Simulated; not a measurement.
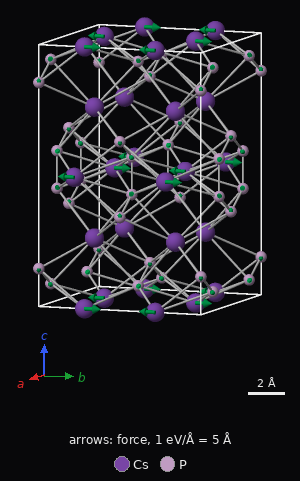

Starting geometry of solid Cs2P3 (built on the database structure type) with the computed forces as green arrows. The picture is a ball-and-stick view of the conventional cell (4 times the calculation's cell), seen slightly off an axis. Lengths and directions refer to the drawn axes.

These are results of DFT, r2SCAN+rVV10, plane waves, PAW, not measurements. Set-up: plane-wave cutoff 500 eV; k-point mesh 4 × 4 × 4; occupations fermi dirac; smearing width 0.03 eV; no spin polarisation; cell and atoms relaxed; force threshold 0.01 eV/Å; at most 120 steps.

What follows when this structure is relaxed?

It isn't relaxed: the largest force vector, on Cs atoms, is 0.20 eV/Å. The atoms end up moving mostly along the starting forces (cosine between the two patterns 0.93). The largest moves relative to the cell, 0.047 Å, are those of Cs atoms. Largest moves by element: Cs 0.047 Å, P 0.015 Å. The volume changes by +1.3 %, with a 9.346 → 9.393 Å (+0.5 %), b 9.873 → 9.980 Å (+1.1 %), c 14.979 → 14.940 Å (−0.3 %). Some distances before and after: Cs–P 3.529 → 3.589 Å, Cs–P 3.519 → 3.577 Å, Cs–P 3.748 → 3.769 Å, Cs–P 3.666 → 3.680 Å. The space group stays Fmmm (No. 69). Over 2 accepted moves (3 points after the start) the energy falls by 2.0 meV per atom. The largest force component goes from 0.2 to 0.0037 eV/Å. Pressure: 0.28 GPa at the start and 0.01 GPa at the end. At 1 point the geometry stayed and the basis and grid were re-selected for the new cell (energy shift of less than 0.05 meV per atom at most each time).

Run time: the r2SCAN+rVV10 relaxation behind this (10 atoms in its input) needed 4.2 min on 4 threads of Intel Xeon at 2.5 GHz (Skylake/Cascade Lake), with a peak memory of 2.4 GiB. Command: `dft run input.yaml --threads 4 --pin off --max-ram 4608MiB --backend cpu --events-out ev --progress --plain --runs-dir out`. The host was shared, and the program was a development build.
